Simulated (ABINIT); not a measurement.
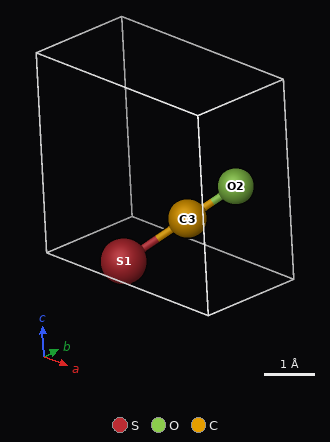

*The structure (ball-and-stick view of the cell of the calculation, seen slightly off an axis; atoms are numbered from 1 in the order of the input). An atom can appear more than once, as a periodic image.*

**CSO: dielectric calculation (part 1 of 3)**

The run: dielectric calculation of CSO (Cm, 3 atoms in the cell). Method and program: Kohn-Sham DFT of a periodic cell, LDA, PseudoDojo NC SR LDA v0.4.1 standard, no spin polarisation (ABINIT 10.8.3).

The structure derives from a Materials Project entry.

## The program's output
```
.Version 10.8.3 of ABINIT
 DATASET    1 : space group Cm (#  8); Bravais mC (1-face-center monocl.)
================================================================================
 Values of the parameters that define the memory need for DATASET  1.
     intxc =       0    ionmov =       0      iscf =       7    lmnmax =       6
     lnmax =       6     mgfft =      48  mpssoang =       3    mqgrid =    3001
     natom =       3  nloc_mem =       1    nspden =       1   nspinor =       1
    nsppol =       1      nsym =       2    n1xccc =    2501    ntypat =       3
    occopt =       1   xclevel =       1
       mpw =        5232          nfft =      103680          nkpt =          24
================================================================================
================================================================================

 DATASET    2 : space group Cm (#  8); Bravais mC (1-face-center monocl.)
================================================================================
 Values of the parameters that define the memory need for DATASET  2 (RF).
     intxc =       0      iscf =      -3    lmnmax =       6     lnmax =       6
     mgfft =      48  mpssoang =       3    mqgrid =    3001     natom =       3
  nloc_mem =       1    nspden =       1   nspinor =       1    nsppol =       1
      nsym =       2    n1xccc =    2501    ntypat =       3    occopt =       1
   xclevel =       1
      nfft =      103680          nkpt =          36
================================================================================
================================================================================

 DATASET    3 : space group Cm (#  8); Bravais mC (1-face-center monocl.)
================================================================================
 Values of the parameters that define the memory need for DATASET  3 (RF).
     intxc =       0      iscf =       7    lmnmax =       6     lnmax =       6
     mgfft =      48  mpssoang =       3    mqgrid =    3001     natom =       3
  nloc_mem =       1    nspden =       1   nspinor =       1    nsppol =       1
      nsym =       2    n1xccc =    2501    ntypat =       3    occopt =       1
   xclevel =       1
      nfft =      103680          nkpt =          36
================================================================================
================================================================================

--------------------------------------------------------------------------------
------------- Echo of variables that govern the present computation ------------
--------------------------------------------------------------------------------
 -outvars: echo values of preprocessed input variables --------
            acell      1.0000000000E+00  1.0000000000E+00  1.0000000000E+00 Bohr
              amu      3.20660000E+01  1.59994000E+01  1.20110000E+01
          chkprim           0
      chksymtnons           0
           diemac      6.00000000E+00
             ecut      3.50000000E+01 Hartree
           getddk1          0
           getddk2          0
           getddk3          2
           getwfk1          0
           getwfk2          1
           getwfk3          1
             iscf1          7
             iscf2         -3
             iscf3          7
              ixc           7
           jdtset        1    2    3
           kptopt1          1
           kptopt2          2
           kptopt3          2
         kptrlatt        4    0    0      0    4    0      0    0    4
          kptrlen      3.20873345E+01
            natom           3
            nband1          8
            nband2          8
            nband3          8
           ndtset           3
            ngfft          48      48      45
             nkpt1         24
             nkpt2         36
             nkpt3         36
             nqpt1          0
             nqpt2          1
             nqpt3          1
            nstep          80
             nsym           2
           ntypat           3
        optdriver1          0
        optdriver2          1
        optdriver3          1
           prtden           0
        prtebands           0
           prteig           0
            prtwf1          1
            prtwf2          1
            prtwf3          0
           rfelfd1          0
           rfelfd2          2
           rfelfd3          3
            rprim      4.9146409679E+00 -6.8556637082E+00  0.0000000000E+00
                       4.9146409679E+00  6.8556637082E+00  0.0000000000E+00
                      -1.7593161248E+00  0.0000000000E+00  7.8265331815E+00
          spgroup           8
           tolsym      1.00000000E-06
           tolvrs1     1.00000000E-15
           tolvrs2     0.00000000E+00
           tolvrs3     1.00000000E-10
           tolwfr1     0.00000000E+00
           tolwfr2     1.00000000E-18
           tolwfr3     0.00000000E+00
            typat      1  2  3
           xangst      6.9159455818E-01 -1.2205183169E-17  4.1354312708E+00
                       3.6702696813E+00 -1.7605553044E-17  1.8075243831E+00
                       2.7876368007E+00  3.0953251266E-16  1.0285513632E+00
            xcart      1.3069243051E+00 -2.3064453505E-17  7.8148325144E+00
                       6.9358045059E+00 -3.3269673549E-17  3.4157260499E+00
                       5.2678700919E+00  5.8493167600E-16  1.9436803830E+00
             xred      3.1168200000E-01  3.1168200000E-01  9.9850500000E-01
                       7.8374200000E-01  7.8374200000E-01  4.3642900000E-01
                       5.8038700000E-01  5.8038700000E-01  2.4834500000E-01
            znucl       16.00000    8.00000    6.00000

================================================================================

 chkinp: Checking input parameters for consistency, jdtset=   1.

 chkinp: Checking input parameters for consistency, jdtset=   2.

 chkinp: Checking input parameters for consistency, jdtset=   3.

================================================================================
== DATASET  1 ==================================================================

--- !DatasetInfo
iteration_state: {dtset: 1, }
dimensions: {natom: 3, nkpt: 24, mband: 8, nsppol: 1, nspinor: 1, nspden: 1, mpw: 5232, }
cutoff_energies: {ecut:  35.0, pawecutdg:  -1.0, }
electrons: {nelect:   1.60000000E+01, charge:   0.00000000E+00, occopt:   1.00000000E+00, tsmear:   1.00000000E-02, }
meta: {optdriver: 0, ionmov: 0, optcell: 0, iscf: 7, paral_kgb: 0, }
...

 Exchange-correlation functional for the present dataset will be:
  LDA: Perdew-Wang 92 LSD fit to Ceperley-Alder data - ixc=7
  J.P.Perdew and Y.Wang, PRB 45, 13244 (1992)

 Real(R)+Recip(G) space primitive vectors, cartesian coordinates (Bohr,Bohr^-1):
 R(1)=  4.9146410 -6.8556637  0.0000000  G(1)=  0.1017368 -0.0729324  0.0228693
 R(2)=  4.9146410  6.8556637  0.0000000  G(2)=  0.1017368  0.0729324  0.0228693
 R(3)= -1.7593161  0.0000000  7.8265332  G(3)=  0.0000000  0.0000000  0.1277705
 Unit cell volume ucvol=  5.2740073E+02 bohr^3
 Angles (23,13,12)=  9.73413263E+01  9.73413263E+01  1.08728558E+02 degrees

 getcut: wavevector=  0.0000  0.0000  0.0000  ngfft=  48  48  45
         ecut(hartree)=     35.000   => boxcut(ratio)=   2.05960

--- Pseudopotential description ------------------------------------------------
- pspini: atom type   1  psp file is ./S.upf
  16.00000   6.00000  180309                  znucl, zion, pspdat
12 -1012 2 -1 1132                            pspcod,pspxc,lmax,lloc,mmax
     nproj     2     2     2

- pspini: atom type   2  psp file is ./O.upf
   8.00000   6.00000  201201                  znucl, zion, pspdat
12 -1012 2 -1 926                             pspcod,pspxc,lmax,lloc,mmax
     nproj     2     2     1

- pspini: atom type   3  psp file is ./C.upf
   6.00000   4.00000  180309                  znucl, zion, pspdat
12 -1012 1 -1 1234                            pspcod,pspxc,lmax,lloc,mmax
     nproj     2     2     0

   3.08369380E+02                                ecore*ucvol(ha*bohr**3)
--------------------------------------------------------------------------------

================================================================================

--- !BeginCycle
iteration_state: {dtset: 1, }
solver: {iscf: 7, nstep: 80, nline: 4, wfoptalg: 0, }
tolerances: {tolvrs: 1.00E-15, }
...

     iter   Etot(hartree)      deltaE(h)  residm     vres2
 ETOT  1  -33.375739297571    -3.338E+01 1.092E-01 1.611E+02
 ETOT  2  -33.494981010399    -1.192E-01 2.353E-03 3.235E+02
 ETOT  3  -33.547859577117    -5.288E-02 7.349E-04 8.351E+00
 ETOT  4  -33.546197744156     1.662E-03 4.041E-05 1.643E+01
 ETOT  5  -33.548865128078    -2.667E-03 1.008E-04 2.815E+00
 ETOT  6  -33.549302370415    -4.372E-04 1.029E-05 8.204E-02
 ETOT  7  -33.549321004248    -1.863E-05 6.836E-07 1.298E-02
 ETOT  8  -33.549322944951    -1.941E-06 6.951E-08 1.461E-04
 ETOT  9  -33.549322984815    -3.986E-08 4.878E-10 2.011E-05
 ETOT 10  -33.549322986532    -1.718E-09 4.049E-11 5.262E-06
 ETOT 11  -33.549322987229    -6.972E-10 2.236E-11 3.087E-07
 ETOT 12  -33.549322987269    -3.990E-11 7.746E-13 3.453E-08
 ETOT 13  -33.549322987274    -5.315E-12 2.508E-13 7.937E-09
 ETOT 14  -33.549322987276    -1.229E-12 2.703E-14 1.226E-10
 ETOT 15  -33.549322987275     2.203E-13 1.796E-15 4.647E-11
 ETOT 16  -33.549322987276    -8.455E-13 8.193E-17 1.220E-11
 ETOT 17  -33.549322987275     9.237E-13 4.409E-17 4.775E-13
 ETOT 18  -33.549322987276    -4.405E-13 1.396E-18 2.859E-14
 ETOT 19  -33.549322987276    -1.137E-13 1.794E-19 1.744E-15
 ETOT 20  -33.549322987276     7.105E-14 2.844E-21 5.221E-16

 At SCF step   20       vres2   =  5.22E-16 < tolvrs=  1.00E-15 =>converged.

 Cartesian components of stress tensor (hartree/bohr^3)
  sigma(1 1)=  1.21062628E-04  sigma(3 2)=  0.00000000E+00
  sigma(2 2)=  4.50458439E-05  sigma(3 1)=  7.01326529E-05
  sigma(3 3)=  1.09110225E-04  sigma(2 1)=  0.00000000E+00

--- !ResultsGS
iteration_state: {dtset: 1, }
comment   : Summary of ground state results
lattice_vectors:
- [  4.9146410,  -6.8556637,   0.0000000, ]
- [  4.9146410,   6.8556637,   0.0000000, ]
- [ -1.7593161,   0.0000000,   7.8265332, ]
lattice_lengths: [   8.43527,    8.43527,    8.02183, ]
lattice_angles: [ 97.341,  97.341, 108.729, ] # degrees, (23, 13, 12)
lattice_volume:   5.2740073E+02
convergence: {deltae:  7.105E-14, res2:  5.221E-16, residm:  2.844E-21, diffor: null, }
etotal    :  -3.35493230E+01
entropy   :   0.00000000E+00
fermie    :  -1.13997069E-01
cartesian_stress_tensor: # hartree/bohr^3
- [  1.21062628E-04,   0.00000000E+00,   7.01326529E-05, ]
- [  0.00000000E+00,   4.50458439E-05,   0.00000000E+00, ]
- [  7.01326529E-05,   0.00000000E+00,   1.09110225E-04, ]
pressure_GPa:  -2.6991E+00
xred      :
- [  3.1168E-01,   3.1168E-01,   9.9850E-01,  S]
- [  7.8374E-01,   7.8374E-01,   4.3643E-01,  O]
- [  5.8039E-01,   5.8039E-01,   2.4835E-01,  C]
cartesian_forces: # hartree/bohr
- [  2.57794107E-03,   1.87821980E-19,   2.27868219E-03, ]
- [ -2.03805003E-02,  -1.53688486E-19,  -1.78138369E-02, ]
- [  1.78025592E-02,  -3.41334947E-20,   1.55351547E-02, ]
force_length_stats: {min:   3.44066457E-03, max:   2.70683871E-02, mean:   1.80456117E-02, }
...

 Integrated electronic density in atomic spheres:
 ------------------------------------------------
 Atom  Sphere_radius  Integrated_density
    1        2.00000          4.02877918
    2        2.00000          6.49915283
    3        2.00000          5.06019965
================================================================================

 ----iterations are completed or convergence reached----

 Mean square residual over all n,k,spin=   11.693E-22; max=  28.441E-22
 reduced coordinates (array xred) for    3 atoms
       0.311682000000      0.311682000000      0.998505000000
       0.783742000000      0.783742000000      0.436429000000
       0.580387000000      0.580387000000      0.248345000000
 rms dE/dt=  7.7993E-02; max dE/dt=  1.0357E-01; dE/dt below (all hartree)
    1      -0.012668493616     -0.012668493616     -0.013297860597
    2       0.100164002899      0.100164002899      0.103565750741
    3      -0.087492025672     -0.087492025672     -0.090265166599

 cartesian coordinates (angstrom) at end:
    1      0.69159455817587    -0.00000000000000     4.13543127083539
    2      3.67026968130931    -0.00000000000000     1.80752438305208
    3      2.78763680071848     0.00000000000000     1.02855136324366

 cartesian forces (hartree/bohr) at end:
    1      0.00257794107486     0.00000000000000     0.00227868218704
    2     -0.02038050029473    -0.00000000000000    -0.01781383691340
    3      0.01780255921988    -0.00000000000000     0.01553515472636
 frms,max,avg= 1.2031477E-02 2.0380500E-02  -2.363E-07  0.000E+00 -1.691E-07 h/b

 cartesian forces (eV/Angstrom) at end:
    1      0.13256305999117     0.00000000000000     0.11717454925847
    2     -1.04800746206785    -0.00000000000000    -0.91602432439435
    3      0.91544440207668    -0.00000000000000     0.79884977513589
 frms,max,avg= 6.1868341E-01 1.0480075E+00  -1.215E-05  0.000E+00 -8.696E-06 e/A
 length scales=  1.000000000000  1.000000000000  1.000000000000 bohr
              =  0.529177210544  0.529177210544  0.529177210544 angstroms
 Fermi (or HOMO) energy (hartree) =  -0.11400   Average Vxc (hartree)=  -0.26345
 Eigenvalues (hartree) for nkpt=  24  k points:
 kpt#   1, nband=  8, wtk=  0.01563, kpt=  0.0000  0.0000  0.0000 (reduced coord)
  -0.88018   -0.60162   -0.34869   -0.26866   -0.26624   -0.26005   -0.12065   -0.11631
 prteigrs : prtvol=0 or 1, do not print more k-points.

--- !EnergyTerms
iteration_state     : {dtset: 1, }
comment             : Components of total free energy in Hartree
kinetic             :  1.87528171947147E+01
hartree             :  1.32995705301258E+01
xc                  : -9.22259191827042E+00
Ewald energy        : -1.56141356546888E+01
psp_core            :  5.84696532490232E-01
local_psp           : -4.00015394644635E+01
non_local_psp       : -1.34814020718398E+00
total_energy        : -3.35493229872759E+01
total_energy_eV     : -9.12923586097933E+02
band_energy         : -5.77181220497882E+00
...

 Cartesian components of stress tensor (hartree/bohr^3)
  sigma(1 1)=  1.21062628E-04  sigma(3 2)=  0.00000000E+00
  sigma(2 2)=  4.50458439E-05  sigma(3 1)=  7.01326529E-05
  sigma(3 3)=  1.09110225E-04  sigma(2 1)=  0.00000000E+00

-Cartesian components of stress tensor (GPa)         [Pressure= -2.6991E+00 GPa]
- sigma(1 1)=  3.56178549E+00  sigma(3 2)=  0.00000000E+00
- sigma(2 2)=  1.32529448E+00  sigma(3 1)=  2.06337389E+00
- sigma(3 3)=  3.21013364E+00  sigma(2 1)=  0.00000000E+00

================================================================================
== DATASET  2 ==================================================================

--- !DatasetInfo
iteration_state: {dtset: 2, }
dimensions: {natom: 3, nkpt: 36, mband: 8, nsppol: 1, nspinor: 1, nspden: 1, mpw: 5232, }
cutoff_energies: {ecut:  35.0, pawecutdg:  -1.0, }
electrons: {nelect:   1.60000000E+01, charge:   0.00000000E+00, occopt:   1.00000000E+00, tsmear:   1.00000000E-02, }
meta: {optdriver: 1, rfelfd: 2, }
...

 mkfilename : getwfk/=0, take file _WFK from output of DATASET   1.

 Exchange-correlation functional for the present dataset will be:
  LDA: Perdew-Wang 92 LSD fit to Ceperley-Alder data - ixc=7
  J.P.Perdew and Y.Wang, PRB 45, 13244 (1992)

 Real(R)+Recip(G) space primitive vectors, cartesian coordinates (Bohr,Bohr^-1):
 R(1)=  4.9146410 -6.8556637  0.0000000  G(1)=  0.1017368 -0.0729324  0.0228693
 R(2)=  4.9146410  6.8556637  0.0000000  G(2)=  0.1017368  0.0729324  0.0228693
 R(3)= -1.7593161  0.0000000  7.8265332  G(3)=  0.0000000  0.0000000  0.1277705
 Unit cell volume ucvol=  5.2740073E+02 bohr^3
 Angles (23,13,12)=  9.73413263E+01  9.73413263E+01  1.08728558E+02 degrees
 setup1 : take into account q-point for computing boxcut.

 getcut: wavevector=  0.0000  0.0000  0.0000  ngfft=  48  48  45
         ecut(hartree)=     35.000   => boxcut(ratio)=   2.05960
--------------------------------------------------------------------------------

 ==>  initialize data related to q vector <==

 The list of irreducible perturbations for this q vector is:
    1)    idir= 1    ipert=   4
    2)    idir= 2    ipert=   4
    3)    idir= 3    ipert=   4

================================================================================

--------------------------------------------------------------------------------
 Perturbation wavevector (in red.coord.)   0.000000  0.000000  0.000000
 Perturbation : derivative vs k along direction   1
 The set of symmetries contains only one element for this perturbation.
 symkpt : not enough symmetry to change the number of k points.

--------------------------------------------------------------------------------

--------------------------------------------------------------------------------

 Initialisation of the first-order wave-functions :
  ireadwf=   0

--- !BeginCycle
iteration_state: {dtset: 2, }
solver: {iscf: -3, nstep: 80, nline: 4, wfoptalg: 0, }
tolerances: {tolwfr: 1.00E-18, }
...
```

Cost: the ABINIT run behind this (3 atoms in its input) took 5.5 min on one thread of Arm Neoverse V2. The host was shared with other jobs.
